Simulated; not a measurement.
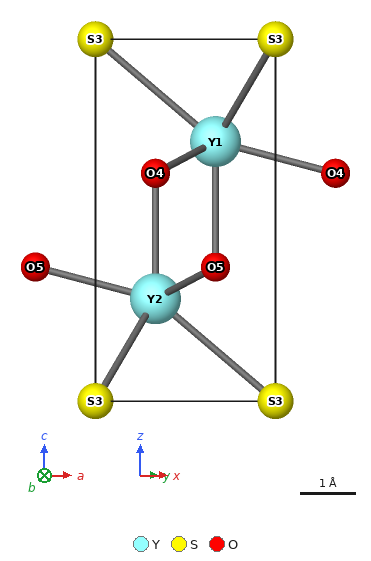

Energy scan for solid Y$_{2}$SO$_{2}$ (P-3m1), in which the ratio of the cell's length along z to its lengths across, counted as 1 for the reference, is changed at fixed volume (a c/a path), with the atoms kept at their fractional coordinates. x, y and z are the Cartesian axes of the input. The picture shows the reference cell. The picture is a ball-and-stick view of the cell of the calculation, seen along the b axis.

Level of theory: DFT PBEsol, scalar-relativistic, plane waves, PAW. Settings: plane-wave cutoff 420 eV; k-point mesh 9 × 9 × 4; occupations gaussian; smearing width 0.05 eV; no spin polarisation. Energies (free energies at the smearing named) are counted from the cell as listed in its source, which wasn't relaxed.

```
Y S O
1.0
     3.79129    0.00000    0.00000
    -1.89565    3.28336    0.00000
     0.00000    0.00000    6.59676
Y S O
2 1 2
Direct
  0.66667 0.33333 0.71722
  0.33333 0.66667 0.28278
  0.00000 0.00000 0.00000
  0.33333 0.66667 0.62952
  0.66667 0.33333 0.37048
```

**Predict the energy profile (the relative ratio: 0.80, 0.85, 0.92, 0.96, 1.00, 1.05, 1.10, 1.20, 1.30).**

```tsv
axial ratio over its reference value	energy change (meV/atom)
0.80	220
0.85	115
0.92	30
0.96	7
1.00	0
1.05	11
1.10	42
1.20	155
1.30	327
```

Of the computed points the lowest is at the relative ratio 1.00, 0 meV/atom. The end points stand at 220 meV/atom (0.80) and 327 meV/atom (1.30). The unrelaxed reference is under a pressure of −3.1 GPa. The distortion keeps the space group P-3m1. At the relative ratio 1.30 the cell of the drawing goes a 3.791 → 3.474 Å, b 3.791 → 3.474 Å, c 6.597 → 7.858 Å.

Time and hardware: 9 of the runs behind this (PBEsol single point; inputs of 5 atoms) took 4.8 to 5.2 s of wall time each (median 5 s), on one thread (processor not recorded). The program was a development build.
